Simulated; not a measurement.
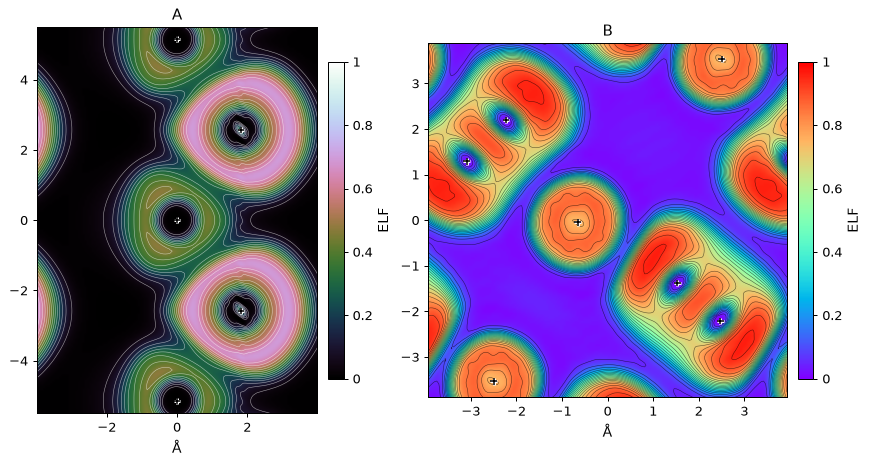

The electron localisation function of 2 systems, each on a plane through atoms (crosses mark nuclei in the plane).

Level of theory: DFT, PBE, plane waves, PAW.

System 1: TePb, the (011) plane of the conventional cell. Space group F-43m; started from the zincblende prototype, which need not be the ambient phase.

```yaml
crystal:
  lattice:
    - [7.28299, 0.00000, 0.00000]
    - [0.00000, 0.00000, -7.28299]
    - [0.00000, 7.28299, 0.00000]
  atoms:
    - { symbol: Pb, position: [0.50000, 0.50000, 0.00000] }
    - { symbol: Pb, position: [0.00000, 0.50000, 0.50000] }
    - { symbol: Pb, position: [0.00000, 0.00000, 0.00000] }
    - { symbol: Pb, position: [0.50000, 0.00000, 0.50000] }
    - { symbol: Te, position: [0.25000, 0.75000, 0.25000] }
    - { symbol: Te, position: [0.75000, 0.75000, 0.75000] }
    - { symbol: Te, position: [0.75000, 0.25000, 0.25000] }
    - { symbol: Te, position: [0.25000, 0.25000, 0.75000] }
```

System 2: CaC₂, the (010) plane of the conventional cell. Space group C2/m; a cell that goes back to a database of computed crystals (as listed there, or changed since), not necessarily the ambient phase; started from the database structure prototype, which need not be the ambient phase; not relaxed (largest force 0.6 eV/Å).

```
Ca C
1.0
     7.16681    0.00000   -0.00020
     0.00000    3.82527    0.00000
    -2.16716    0.00000    7.07220
Ca C
4 8
Direct
  0.29691 0.50000 0.75341
  0.79691 0.00000 0.75341
  0.20309 0.00000 0.24659
  0.70309 0.50000 0.24659
  0.07926 0.00000 0.56412
  0.57926 0.50000 0.56412
  0.42074 0.50000 0.43588
  0.92074 0.00000 0.43588
  0.45191 0.00000 0.05818
  0.95191 0.50000 0.05818
  0.04809 0.50000 0.94182
  0.54809 0.00000 0.94182
```

### Which map belongs to which system?

Panel A is system 1, TePb: the plane holds Pb and Te. Te–Pb (3.15 Å): the ELF peaks at about 0.65 in the valence shell of Te, 1.3 Å from its nucleus, and drops to about 0.30 between the two atoms. Panel B is system 2, CaC₂: the plane holds Ca and C. C–C (1.25 Å): the ELF peaks at about 0.90 between the atoms.

Of two timed runs behind this (PBE band structure; inputs of 2 to 6 atoms), the shorter took 6.8 s of wall time and the longer 8.7 s, on 2 to 4 threads of Arm Neoverse N1 or Intel Xeon Platinum 8259CL (Skylake/Cascade Lake). Launch command of the longer: `dft run input.yaml --threads 2 --pin off --max-ram 2211MiB --backend cpu --events-out ev --progress --plain --runs-dir out`. The hosts were shared, so the times are rough. The program was a development build.
